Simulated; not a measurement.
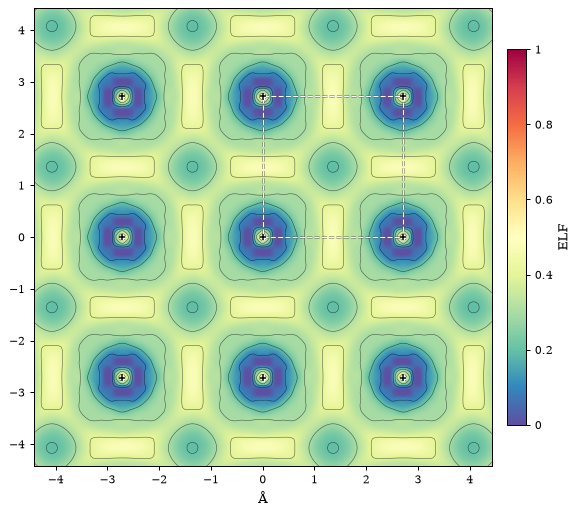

The electron localisation function on a plane through atoms (crosses mark nuclei in the plane).

All numbers below come from Kohn-Sham DFT of a periodic cell, PBE, built-in PAW.

Candidates:
A. Ta₂O₅, a = 3.68 Å, b = 3.90 Å, c = 6.22 Å, α = 90.00°, β = 90.00°, γ = 90.00°. Space group Pmmm; not relaxed (largest force 0.8 eV/Å); computed pressure about 9 GPa in this cell.
B. Ga, a = 2.72 Å, b = 2.72 Å, c = 2.72 Å, α = 90.00°, β = 90.00°, γ = 90.00°. Space group Pm-3m; a generated structure, not necessarily the stable one.
C. IrO₂, a = 4.90 Å, b = 4.90 Å, c = 4.90 Å, α = 90.00°, β = 91.15°, γ = 90.00°. Space group P2₁/c; a cell that goes back to a database of computed crystals (as listed there, or changed since), not necessarily the ambient phase; computed pressure about 3 GPa in this cell.

### Which system is this?

Candidate B: Ga on the (010) plane of the conventional cell, which holds Ga. Ga–Ga (2.72 Å): the ELF is about 0.50 at the midpoint.

Timing: 3 timed runs behind this (PBE single point) took 0.55 to 5.1 s of wall time each, on 2 to 4 threads of Arm Neoverse V2. The hosts were shared, so the times are rough. The program was a development build.
